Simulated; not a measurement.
# Single-point calculation, with input and output: Ir (part 1 of 2)

Ir (slab, 26 atoms in the cell), computed with DFT, PBEsol, plane waves, PAW, no spin polarisation.

The structure derives from an entry of the Crystallography Open Database.

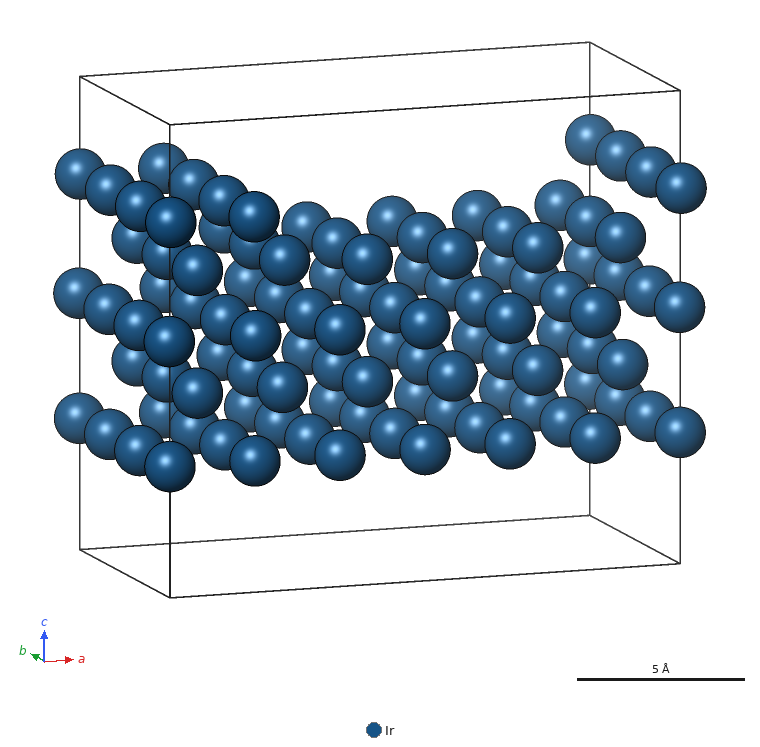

Figure 1. The structure (spheres-only view of the 1 × 3 repeat of the cell, with the vacuum cut short, seen slightly off an axis).

**Input**
```yaml
crystal:
  lattice:
    - [16.2504120812, 0.0, 0.0]
    - [0.0, 2.7084020135, 0.0]
    - [0.0, 0.0, 19.6605177198]
  atoms:
    - { symbol: Ir, position: [0.0, 0.0, 0.0762950407] }
    - { symbol: Ir, position: [0.0833333333, 0.5, 0.1737049593] }
    - { symbol: Ir, position: [0.1666666667, 0.0, 0.0762950407] }
    - { symbol: Ir, position: [0.25, 0.5, 0.1737049593] }
    - { symbol: Ir, position: [0.3333333333, 0.0, 0.0762950407] }
    - { symbol: Ir, position: [0.4166666667, 0.5, 0.1737049593] }
    - { symbol: Ir, position: [0.5, 0.0, 0.0762950407] }
    - { symbol: Ir, position: [0.5833333333, 0.5, 0.1737049593] }
    - { symbol: Ir, position: [0.6666666667, 0.0, 0.0762950407] }
    - { symbol: Ir, position: [0.75, 0.5, 0.1737049593] }
    - { symbol: Ir, position: [0.8333333333, 0.0, 0.0762950407] }
    - { symbol: Ir, position: [0.9166666667, 0.5, 0.1737049593] }
    - { symbol: Ir, position: [-0.0012776897, 0.0, 0.270894398] }
    - { symbol: Ir, position: [0.0833333333, 0.5, 0.3645040529] }
    - { symbol: Ir, position: [0.1679443563, 0.0, 0.270894398] }
    - { symbol: Ir, position: [0.2541614021, 0.5, 0.3714603784] }
    - { symbol: Ir, position: [0.3331636376, 0.0, 0.2714571134] }
    - { symbol: Ir, position: [0.4162608218, 0.5, 0.3641267424] }
    - { symbol: Ir, position: [0.4998522709, 0.0, 0.2718639022] }
    - { symbol: Ir, position: [0.5833333333, 0.5, 0.3639327908] }
    - { symbol: Ir, position: [0.6668143958, 0.0, 0.2718639022] }
    - { symbol: Ir, position: [0.7504058449, 0.5, 0.3641267424] }
    - { symbol: Ir, position: [0.833503029, 0.0, 0.2714571134] }
    - { symbol: Ir, position: [0.9125052645, 0.5, 0.3714603784] }
    - { symbol: Ir, position: [0.0017103812, 0.0, 0.4560659698] }
    - { symbol: Ir, position: [0.1649562855, 0.0, 0.4560659698] }
basis:
  ecutwfc: 420
kpoints:
  mp_grid: { grid: [1, 6, 1] }
hamiltonian:
  xc: pbesol
scf:
  occupations: { method: gaussian, width: 0.1 }
  lower_state_search: light
output:
  forces: true
  eigenvalues: true
efield:
  axis: 3
  dipole_correction: true
  ramp_width: 0.04
```

Command:
```bash
dft run input.yaml --threads 4 --pin off --max-ram 11264MiB --backend cpu --events-out ev --progress --plain --runs-dir out
```

**What the program printed**
```
Engine: dft, x86_64-unknown-linux-gnu
Pseudopotentials: kind: paw
Pseudopotential: Ir, paw, valence charge 17, recommended cutoff 420 eV (normal), Ir.paw
Functional definition: PBEsol
  exchange = pbesol_x
  correlation = pbesol_c
Crystal: 26 atoms, lattice volume = 865.311 Å³
Basis set: ecut = 420 eV, 17027 PW (Γ), exchange–correlation on 240×40×270 points (8 copies of the dense FFT grid, shifted against one another)
Bands: 266, of which v1, the nominal top of the filled ones, is band 221 counted from 1 (220 counted from 0)
Symmetry: 4 space group operations
Space group: Pmm2 (ITA 25), of the structure as read, at distance tolerance 9.5e-5 Å
k-points: 4 of 6
Non-local potential: Ir, projectors of the file, l = 0: 3, l = 1: 2, l = 2: 2, l = 3: 1
PAW form: soft (Blöchl's): semilocal exchange-correlation on the pseudo side does not see the compensation charge
PAW frozen core: Ir, regenerated for the run's functional, and the local potential with it (the file was generated under x = pbe(κ = 0.804, μ = 0.2195149727645171), c = pbe(β = 0.06672455060314922))
PAW one-centre angular grid: Ir, 590 points (default); XC on 64 Gauss nodes
Initial density: superposition of atomic densities (neutral atoms: chi_scale 0, normalization atom), corrected by the library's trained network
Initial wavefunctions: pseudopotential atomic-orbital guess
Functional: x = pbesol(κ = 0.804, μ = 0.12345679012345678), c = pbesol(β = 0.046)
SCF iter   1: F=—  HF=-306755.688448 eV  |F-HF|=—  |Δ(HF+E_count)|=         —  Δρ=1.11e-2  dr2=6.45e0  ethr=1.77e-3  p=0.028 e·Å  D=5.95e-3 V/Å  ΔV_dip=-0.12 eV  dr2_dipole=2.01e-1  V_vac-E_F(+/−)=5.16/5.28 eV  ⟨swp⟩=7.0  Hψ=4420  notcnv=0  defer=31
efield: sawtooth ramp at fractional position 0.7462 (placed from the atoms, in the widest stretch of the axis that holds none; the zero of the levels goes with the place), width 0.0400; the density the first Hamiltonian is built on has a dipole p = 0.028 e·Å; the dipole correction subtracts the counter field D = 5.95e-3 V/Å, which shifts the + side's vacuum level by -0.12 eV against the − side's; the planar-averaged density in the ramp window peaks in size at 1.1e-4 e/Å³
preconditioner: auto → LDOS  [metal: Δε(μ)=0.019 eV  Ē_g=6.111 eV  σ=0.100 eV  W_gap=0.11  n_scr=180 (ndim 8)  ℏωp=19.3 eV  f_vac=0.502  D(μ)=31.38/eV (n_scr^D=230)  β→1.0]
SCF iter   2: F=—  HF=-306755.520117 eV  |F-HF|=—  |Δ(HF+E_count)|=   1.68e-1  Δρ=6.89e-3  dr2=1.31e0  ethr=1.46e-3  p=0.050 e·Å  D=1.05e-2 V/Å  ΔV_dip=-0.21 eV  dr2_dipole=3.39e-4  V_vac-E_F(+/−)=5.47/5.68 eV  ⟨swp⟩=2.2  Hψ=1407  notcnv=0  defer=114
SCF iter   3: F=—  HF=-306755.437747 eV  |F-HF|=—  |Δ(HF+E_count)|=   8.24e-2  Δρ=1.53e-3  dr2=1.23e-1  ethr=2.96e-4  p=0.039 e·Å  D=8.10e-3 V/Å  ΔV_dip=-0.16 eV  dr2_dipole=1.42e-3  V_vac-E_F(+/−)=5.43/5.59 eV  ⟨swp⟩=2.2  Hψ=1342  notcnv=0  defer=114
SCF iter   4: F=—  HF=-306755.429115 eV  |F-HF|=—  |Δ(HF+E_count)|=   8.63e-3  Δρ=7.24e-4  dr2=9.83e-3  ethr=2.78e-5  p=0.042 e·Å  D=8.87e-3 V/Å  ΔV_dip=-0.17 eV  dr2_dipole=5.62e-4  V_vac-E_F(+/−)=5.49/5.67 eV  ⟨swp⟩=3.0  Hψ=1486  notcnv=0  defer=114
SCF iter   5: F=—  HF=-306755.427909 eV  |F-HF|=—  |Δ(HF+E_count)|=   1.21e-3  Δρ=2.34e-4  dr2=1.21e-3  ethr=2.22e-6  p=0.042 e·Å  D=8.79e-3 V/Å  ΔV_dip=-0.17 eV  dr2_dipole=2.61e-5  V_vac-E_F(+/−)=5.51/5.68 eV  ⟨swp⟩=2.0  Hψ=1421  notcnv=0  defer=114
SCF iter   6: F=—  HF=-306755.427920 eV  |F-HF|=—  |Δ(HF+E_count)|=   1.11e-5  Δρ=1.00e-4  dr2=2.42e-4  ethr=2.74e-7  p=0.043 e·Å  D=8.90e-3 V/Å  ΔV_dip=-0.17 eV  dr2_dipole=3.12e-6  V_vac-E_F(+/−)=5.52/5.70 eV  ⟨swp⟩=2.8  Hψ=1641  notcnv=0  defer=114
SCF iter   7: F=—  HF=-306755.427890 eV  |F-HF|=—  |Δ(HF+E_count)|=   3.10e-5  Δρ=3.27e-5  dr2=2.87e-5  ethr=5.47e-8  p=0.043 e·Å  D=8.93e-3 V/Å  ΔV_dip=-0.18 eV  dr2_dipole=1.78e-6  V_vac-E_F(+/−)=5.53/5.71 eV  ⟨swp⟩=2.2  Hψ=1427  notcnv=0  defer=114
SCF iter   8: F=—  HF=-306755.427665 eV  |F-HF|=—  |Δ(HF+E_count)|=   2.25e-4  Δρ=1.75e-5  dr2=7.73e-6  ethr=6.49e-9  p=0.043 e·Å  D=8.98e-3 V/Å  ΔV_dip=-0.18 eV  dr2_dipole=3.81e-8  V_vac-E_F(+/−)=5.53/5.71 eV  ⟨swp⟩=3.0  Hψ=1813  notcnv=0  defer=81
SCF iter   9: F=—  HF=-306755.427666 eV  |F-HF|=—  |Δ(HF+E_count)|=   1.39e-6  Δρ=7.21e-6  dr2=1.43e-6  ethr=1.75e-9  p=0.043 e·Å  D=9.01e-3 V/Å  ΔV_dip=-0.18 eV  dr2_dipole=3.64e-8  V_vac-E_F(+/−)=5.53/5.71 eV  ⟨swp⟩=2.5  Hψ=1436  notcnv=0  defer=81
SCF iter  10: F=—  HF=-306755.427666 eV  |F-HF|=—  |Δ(HF+E_count)|=   4.41e-7  Δρ=3.51e-6  dr2=3.61e-7  ethr=3.24e-10  p=0.043 e·Å  D=9.02e-3 V/Å  ΔV_dip=-0.18 eV  dr2_dipole=9.88e-9  V_vac-E_F(+/−)=5.53/5.71 eV  ⟨swp⟩=2.5  Hψ=1537  notcnv=0  defer=81
SCF iter  11: F=-306755.427667 eV  HF=-306755.427667 eV  |F-HF|=4.71e-9  |Δ(HF+E_count)|=   1.57e-7  Δρ=1.46e-6  dr2=6.38e-8  ethr=2.26e-11  p=0.043 e·Å  D=9.02e-3 V/Å  ΔV_dip=-0.18 eV  dr2_dipole=1.86e-9  V_vac-E_F(+/−)=5.53/5.71 eV  ⟨swp⟩=15.8  Hψ=5191  notcnv=0
SCF 1 converged in 11 iterations: F = -306755.427667 eV  dr2 = 6.38e-8
  greatest PAW one-centre occupation: 1.000 electrons in one spin orbital (limit 2), on the Ir atom at site 20 (counted from 0), in its partial waves of l = 0
```

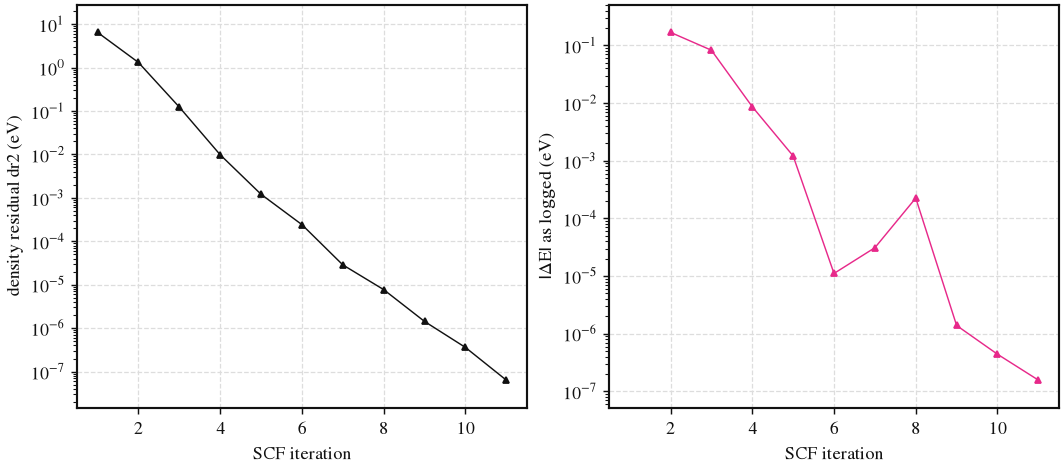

Figure 2. Convergence of the self-consistent field: density residual dr2 and size of the energy change against the SCF iteration. The residual falls at every step.

```
SCF converged after 11 iterations
Free energy (F): -306755.427667 eV
Harris-Foulkes:  -306755.427667 eV  (|F-HF|=4.71e-9)
Internal energy: -306755.234287 eV  (E = F + TS)
E sigma→0 (E₀):  -306755.330977 eV
Entropy (-TS):   -0.193379 eV (-7.438 meV/atom)
Fermi energy:    7.590601 eV
Dipole field:    D = 0.008997 V/Å  (p = 0.043023 e·Å, saw-weighted, corrected)
Work function:   Φ+ = 5.5343 eV   Φ− = 5.7112 eV
Levels:          The Fermi level and band energies are counted from a zero that moves with the ramp; work functions are not
--- Per-component energies (eV) ---
  E_band       = -10002.392196
  E_kinetic    = 16163.528174
  E_local      = -472860.430996  (includes V_loc(G=0)·N_el)
  E_nonlocal   = 1984.920863
  E_hartree    = 229279.806636
  E_xc         = -6899.155884
  E_vxc        = -7752.213428  (∫ρ·V_xc dr)
  E_paw        = -236308.260351  (= ΣΔE_a)
  E_vpaw       = -6099.924197  (= ΣTr[D̂ρ^β])
  E_aug_tail   = 0.001438  (compensation charges beyond the density's cutoff)
  E_efield     = 0.000194  (sawtooth field / dipole correction)
  E_vefield    = 2.046696  (∫n·V_field dr)
  E_ewald      = 161877.458234
  E_core_change = 6.897404  (= ΣΔE_core)
  E_smearing   = -0.193379  (= −TS)
  E_closure    = -0.000000  (closes the sum)
  Σ components = -306755.427667   (vs F -306755.427667, Δ=0.00e0)
--- Forces (eV/Å), atoms counted from 1 ---
  atom   1  Ir     0.02567732     0.00000000     1.39629877
  atom   2  Ir     0.00000000    -0.00000000    -0.98958782
  atom   3  Ir    -0.02567732     0.00000000     1.39629877
  atom   4  Ir     0.11255284    -0.00000000    -1.43945112
  atom   5  Ir    -0.09771354     0.00000000     1.37336339
  atom   6  Ir     0.11216882    -0.00000000    -1.43744084
  atom   7  Ir    -0.07043437     0.00000000     1.38652279
  atom   8  Ir     0.00000000    -0.00000000    -1.29155045
  atom   9  Ir     0.07043437     0.00000000     1.38652279
  atom  10  Ir    -0.11216882    -0.00000000    -1.43744084
  atom  11  Ir     0.09771354     0.00000000     1.37336339
  atom  12  Ir    -0.11255284    -0.00000000    -1.43945112
  atom  13  Ir    -0.09882132     0.00000000     0.16621398
  atom  14  Ir     0.00000000    -0.00000000    -0.15886266
  atom  15  Ir     0.09882132     0.00000000     0.16621398
  atom  16  Ir     0.07451688    -0.00000000    -0.27861830
  atom  17  Ir     0.06711593     0.00000000     0.28082583
  atom  18  Ir     0.01051079    -0.00000000    -0.31410249
  atom  19  Ir     0.04440717     0.00000000     0.30801790
  atom  20  Ir     0.00000000    -0.00000000    -0.35172516
  atom  21  Ir    -0.04440717     0.00000000     0.30801790
  atom  22  Ir    -0.01051079    -0.00000000    -0.31410249
  atom  23  Ir    -0.06711593     0.00000000     0.28082583
  atom  24  Ir    -0.07451688    -0.00000000    -0.27861830
  atom  25  Ir     0.12859166    -0.00000000    -0.04572184
  atom  26  Ir    -0.12859166    -0.00000000    -0.04572184
  max |Σ_I F_I| component: 9.01e-5 eV/Å
--- Band table (eV) ---
```

The run behind this (26 atoms in its input) took 47 s of wall time on 4 threads of AMD EPYC 7R43 (Zen 3), with a peak memory of 3.3 GiB. The host was shared with other jobs. The program was a development build.
